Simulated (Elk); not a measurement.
**A series of single points on PdTe**

System: PdTe (4 atoms in the cell).
Method: Kohn-Sham DFT of a periodic cell, PBEsol, APW+lo converged, no spin polarisation (Elk 11.2.3 (patched build)).

The 7 runs differ only in the geometry, by an even scaling of the cell at fixed fractional positions. The structure derives from an entry of the Crystallography Open Database.

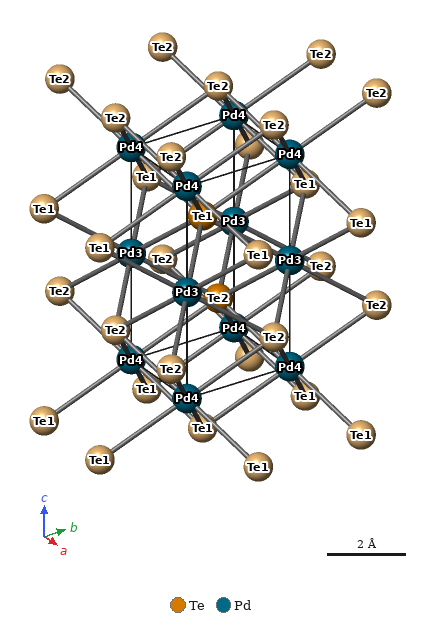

Figure 1. The structure of run 4 (ball-and-stick view of the cell of the calculation, seen slightly off an axis; neighbours outside the cell are drawn fainter; atoms are numbered from 1 in the order of the input). An atom can appear more than once, as a periodic image.

## Input of run 4
```
tasks
  0

xctype
  22

rgkmax
  10.0

gmaxvr
  20.0

lmaxapw
  10

lmaxo
  10

nrmtscf
  1.5

nxlo
  2

lorbcnd
  .true.

nempty
  8

epspot
  1e-06

epsengy
  1e-05

maxscl
  120

stype
  3

swidth
  0.001837466

tforce
  .true.

sppath
  './'

avec
  7.84633184206 0.00000000000 0.00000000000
  -3.92316592103 6.79512270183 0.00000000000
  0.00000000000 0.00000000000 10.71833760626

atoms
  2
  'Te.in'
  2
  0.6666666667 0.3333333333 0.7500000000   0.000 0.000 0.000
  0.3333333333 0.6666666667 0.2500000000   0.000 0.000 0.000
  'Pd.in'
  2
  0.0000000000 0.0000000000 0.5000000000   0.000 0.000 0.000
  0.0000000000 0.0000000000 0.0000000000   0.000 0.000 0.000

ngridk
  7 7 5
```

Command:
```bash
OMP_NUM_THREADS=4 elk
```

Run 3 differs from it as follows:
```diff
-  7.84633184206 0.00000000000 0.00000000000
-  -3.92316592103 6.79512270183 0.00000000000
-  0.00000000000 0.00000000000 10.71833760626
+  7.79367031011 0.00000000000 0.00000000000
+  -3.89683515505 6.74951647730 0.00000000000
+  0.00000000000 0.00000000000 10.64640028694
```

## Results, with one run withheld

| run | volume per atom (Å³) | free energy per atom, from the lowest run given (meV) |
| --- | --- | --- |
| 1 | 19.900 | 24.97 |
| 2 | 20.324 | 9.31 |
| 3 | 20.747 | ? |
| 4 | 21.171 | 0.00 |
| 5 | 21.594 | 4.71 |
| 6 | 22.018 | 14.69 |
| 7 | 22.441 | 29.30 |

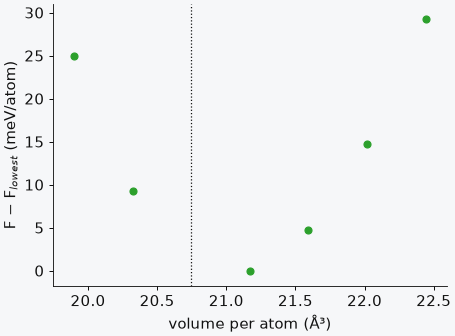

Figure 2. Free energy per atom of the runs given; the dotted line marks run 3.

What should run 3 give?

A cubic polynomial in V^(−2/3) (the Birch–Murnaghan form), fitted to the 6 runs given, misses them by at most 0.01 meV per atom. With x = V^(−2/3) − 0.13051 Å⁻², it reads F = 0.20646 − 1368.6 x + 9.894e+05 x² + 4.2151e+06 x³ (meV per atom). At run 3 it gives 1.29 meV per atom, and the run itself gives 1.29. The fit has its minimum at 21.043 Å³ per atom, where V d²F/dV² gives 116 GPa. Cell shape and fractional positions are held, so this is the stiffness under even scaling; the relaxed bulk modulus wasn't computed.

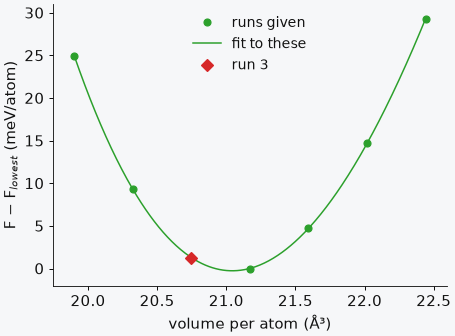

Figure 3. The fit and the withheld run.

## End of the output (run 3)
```
[...]
 total charge                :    196.0000000
 error                       :   0.1648448190E-02

┌──────────────────────────────┐
│ Self-consistent loop stopped │
└──────────────────────────────┘

Warning : core states of species 1 leak from the muffin-tin :   0.8295806337E-03

Wrote STATE.OUT

Warning : forces can be off the total's slope at a low rgkmax or by a GGA

Forces :
 species :    1 (Te)
  atom :    1
   Hellmann-Feynman          :     0.00000000   -0.00000000    0.00000000
   IBS                       :    -0.00000000    0.00000000   -0.00000000
   total force               :     0.00000000   -0.00000000   -0.00000000
   total magnitude           :     0.00000000
  atom :    2
   Hellmann-Feynman          :    -0.00000000    0.00000000   -0.00000000
   IBS                       :     0.00000000   -0.00000000    0.00000000
   total force               :    -0.00000000    0.00000000   -0.00000000
   total magnitude           :     0.00000000
 species :    2 (Pd)
  atom :    1
   Hellmann-Feynman          :    -0.00000000    0.00000000   -0.00000000
   IBS                       :     0.00000000   -0.00000000    0.00000000
   total force               :     0.00000000   -0.00000000    0.00000000
   total magnitude           :     0.00000000
  atom :    2
   Hellmann-Feynman          :    -0.00000000    0.00000000    0.00000000
   IBS                       :     0.00000000   -0.00000000   -0.00000000
   total force               :     0.00000000   -0.00000000   -0.00000000
   total magnitude           :     0.00000000
```

Warnings of the run: core states of species 1 leak from the muffin-tin; forces can be off the total's slope: 2 to 8 per cent in diamond at rgkmax 7 and under, 4e-4 Ha/bohr in iron by PBE: check them with a larger rgkmax.

Time and hardware: 7 timed runs behind this (PBEsol equation of state; inputs of 4 atoms) needed 1.7 to 2 min of wall time each (median 1.9 min), on 4 threads of Arm Neoverse V2. The hosts were shared, so the times are rough.
